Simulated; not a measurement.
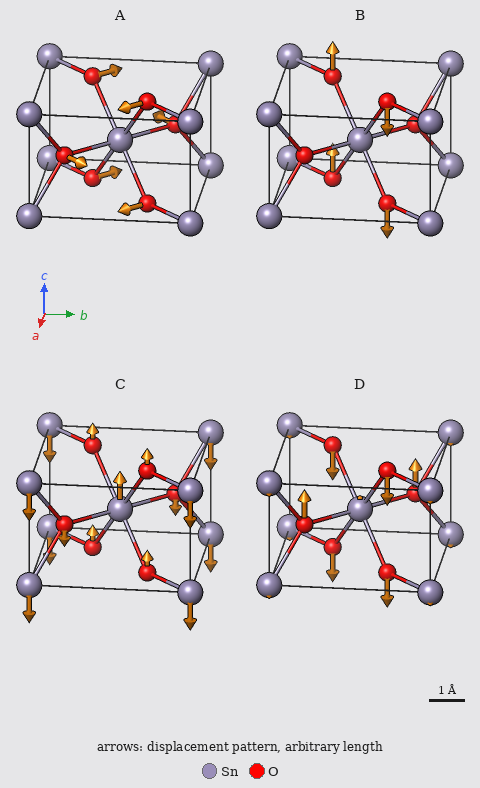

Four optical modes of crystalline SnO$_{2}$ at the zone centre, in no order (one member of each degenerate set). The orange arrows are the displacements of the atoms (eigenvector over the root of the mass), of arbitrary overall length and sign. Style: ball-and-stick. Shown: the cell of the calculation, from a free direction.

Method: DFT r2SCAN, scalar-relativistic, plane waves, PAW. (plane-wave cutoff 500 eV; k-point mesh 6 × 6 × 8; occupations gaussian; smearing width 0.05 eV; no spin polarisation)

Frequencies are those without the non-analytic (LO–TO) term.

Order them from the lowest to the highest frequency (imaginary ones first).

C (151 cm⁻¹), A (372 cm⁻¹), B (466 cm⁻¹), D (563 cm⁻¹). C, B₁u: All motion is along c; atoms of one kind move against one another, with no net shift of any sublattice; it mainly bends the O–Sn bonds; the kinetic energy is shared as Sn 92 %, O 8 %. A, A₂g: The Sn atoms stay at rest; atoms of one kind move against one another, with no net shift of their sublattice; the O–Sn bond lengths don't change to first order, so for these it is a bending, tilting or sliding motion. B, E_g: The Sn atoms stay at rest; all motion is along c; atoms of one kind move against one another, with no net shift of their sublattice; it stretches short O–Sn bonds (2.07 Å). D, B₁u: All motion is along c; atoms of one kind move against one another, with no net shift of any sublattice; it stretches short O–Sn bonds (2.07 Å); the kinetic energy is shared as O 92 %, Sn 8 %.

A run of the r2SCAN phonon calculation behind this needed 1.7 min (wall time) on 2 threads of Arm Neoverse V2, with a peak memory of 0.96 GiB. The command was `dft run input.yaml --threads 2 --pin off --max-ram 5120MiB --backend cpu --events-out ev --progress --plain --runs-dir out`. The host was shared with other jobs. The program was a development build.
